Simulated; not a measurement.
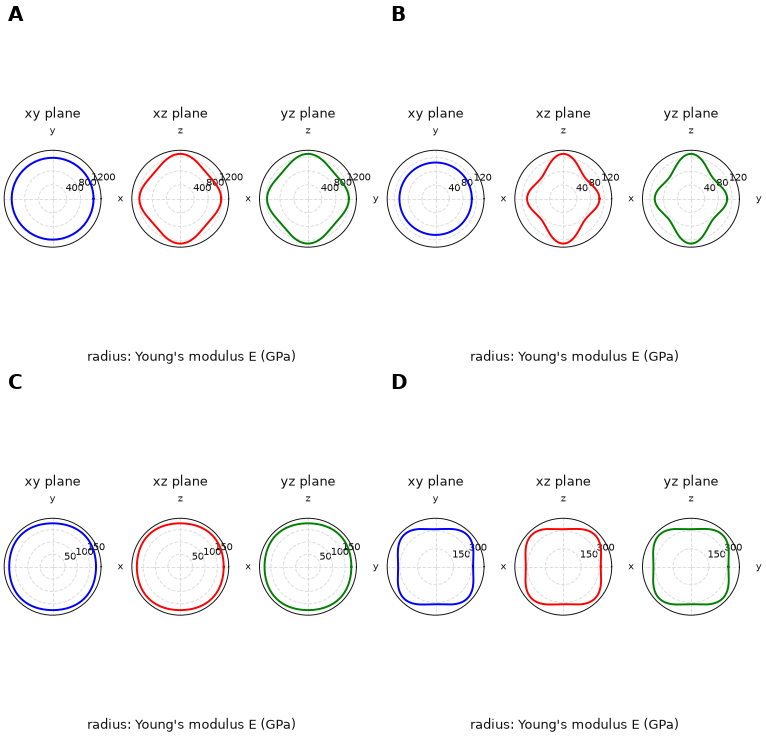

Each panel shows the Young's modulus as a function of direction in the xy, xz and yz planes for one of these solids: BP, F-43m (No. 216), 11.8 Å³/atom, ions relaxed; C, P6_3/mmc (No. 194), 5.7 Å³/atom, ions relaxed; CaO, Fm-3m (No. 225), 14.1 Å³/atom, ions relaxed; GaAs, P6_3mc (No. 186), 23.7 Å³/atom, ions relaxed.

How it was computed, with an electronic-structure code: elastic stress-strain coefficients at zero temperature from small strains of the given cell, Voigt order xx yy zz yz xz xy, Cartesian axes of the cell vectors; plane waves with PAW datasets, Γ-centred k mesh. Level: PBE, no spin polarisation.

Question: Which panel belongs to which solid?

Answer: A is C (E along x, y, z: 1170, 1170, 1290 GPa); B is GaAs (E along x, y, z: 106, 106, 131 GPa); C is CaO (E along x, y, z: 176, 176, 176 GPa); D is BP (E along x, y, z: 313, 313, 313 GPa).

For GaAs, limits of the calculation: a crossing between the sampled k points may be missed.

Timing: 4 timed runs behind this (PBE elastic-constant; inputs of 2 to 4 atoms) took 6.3 s to 17 min of wall time each, on one thread of Arm Neoverse V1 or Arm Neoverse V2. The hosts were shared, and the program was a development build.
